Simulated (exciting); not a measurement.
**Ti: 7 runs along one coordinate**

System: Ti (Im-3m, 1 atom in the cell).
Method: Kohn-Sham DFT of a periodic cell, PBEsol, all-electron LAPW+lo, shipped species files, no spin polarisation (exciting sodium).

The 7 runs differ only in the geometry, by an even scaling of the cell at fixed fractional positions. The structure derives from an entry of the Crystallography Open Database.

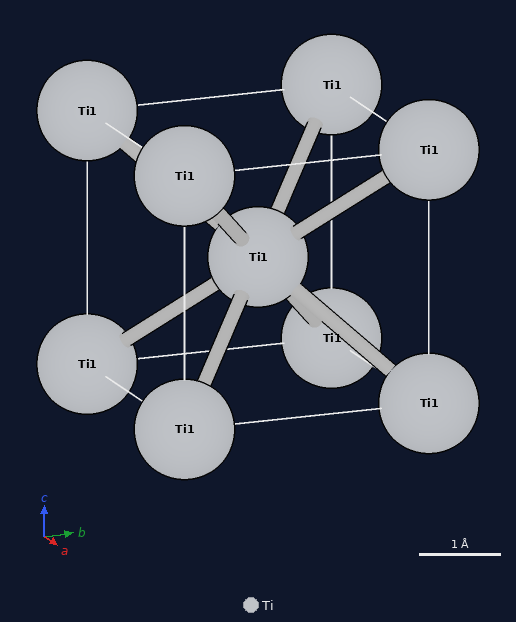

Figure 1. The structure of run 4 (ball-and-stick view of the cell 2 times as large as that of the calculation, set on its symmetry axes, seen slightly off an axis; atoms are numbered from 1 in the order of the input).

**Input of run 4**
```
<input>
  <title>Ti</title>
  <structure speciespath="./" tshift="false">
    <crystal scale="1">
      <basevect>-3.101040570511 3.101040570511 3.101040570511</basevect>
      <basevect>3.101040570511 -3.101040570511 3.101040570511</basevect>
      <basevect>3.101040570511 3.101040570511 -3.101040570511</basevect>
    </crystal>
    <species speciesfile="Ti.xml" rmt="2">
      <atom coord="0.000000000000 0.000000000000 0.000000000000"/>
    </species>
  </structure>
  <groundstate do="fromscratch" ngridk="11 11 11" rgkmax="9" gmaxvr="14" lmaxapw="10" lmaxmat="10" lmaxvr="8" xctype="GGA_PBE_SOL" stype="Fermi Dirac" swidth="0.00183747" nempty="12" ValenceRelativity="iora*" epsengy="1e-05" epspot="1e-05" maxscl="60" tforce="true" outputlevel="normal"/>
</input>
```

Command:
```bash
OMP_NUM_THREADS=1 exciting_smp
```

Run 2 has the same physical settings and fractional positions; its lattice vectors (Å) are:
```
  -1.618822    1.618822    1.618822
   1.618822   -1.618822    1.618822
   1.618822    1.618822   -1.618822
```

**Results, with one run withheld**

```csv
run,volume per atom (Å³),"free energy per atom, from the lowest run given (meV)"
1,16.616,0.00
2,16.969,?
3,17.323,12.45
4,17.676,25.40
5,18.030,42.22
6,18.383,62.55
7,18.737,86.14
```

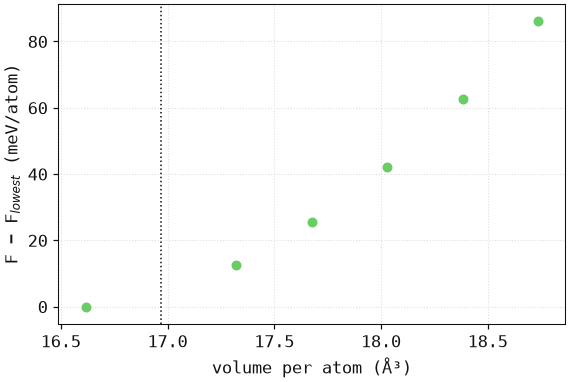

Figure 2. Free energy per atom of the runs given; the dotted line marks run 2.

Fit the runs given and predict run 2.

A cubic polynomial in V^(−2/3) (the Birch–Murnaghan form), fitted to the 6 runs given, misses them by at most 0.02 meV per atom. With x = V^(−2/3) − 0.14684 Å⁻², it reads F = 29.57 − 8209 x + 5.7001e+05 x² − 4.6132e+05 x³ (meV per atom). At run 2 it gives 3.84 meV per atom, and the run itself gives 3.88. The fit has no minimum inside this range.

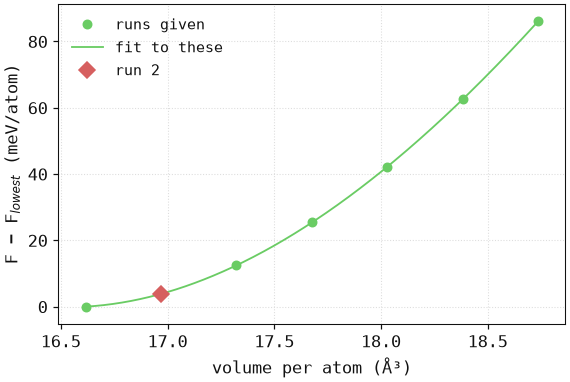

Figure 3. The fit and the withheld run.

**Some lines of the output (run 2)**
```
[...]
 Absolute change in total energy   (target) :  0.133690E-03  ( 0.100000E-04)
 Total energy                               :      -852.86716405
 Fermi energy                               :         0.34055366
 DOS at Fermi energy (states/Ha/cell)       :        70.67836391
 Absolute change in total energy   (target) :  0.510768E-04  ( 0.100000E-04)
 Total energy                               :      -852.86716375
 DOS at Fermi energy (states/Ha/cell)       :        70.67836947
 Absolute change in total energy   (target) :  0.298691E-06  ( 0.100000E-04)
 Total energy                               :      -852.86716347
 Fermi energy                               :         0.34055367
 DOS at Fermi energy (states/Ha/cell)       :        70.67835985
 Absolute change in total energy   (target) :  0.276225E-06  ( 0.100000E-04)
 Total energy                               :      -852.86716361
 DOS at Fermi energy (states/Ha/cell)       :        70.67836573
```

Wall time of the runs: PBEsol equation of state (6 runs), 21 to 26 s each; PBEsol single point, 26 s. They ran on one thread of Arm Neoverse V2. This isn't a like-for-like benchmark. The hosts were shared, so the times are rough.
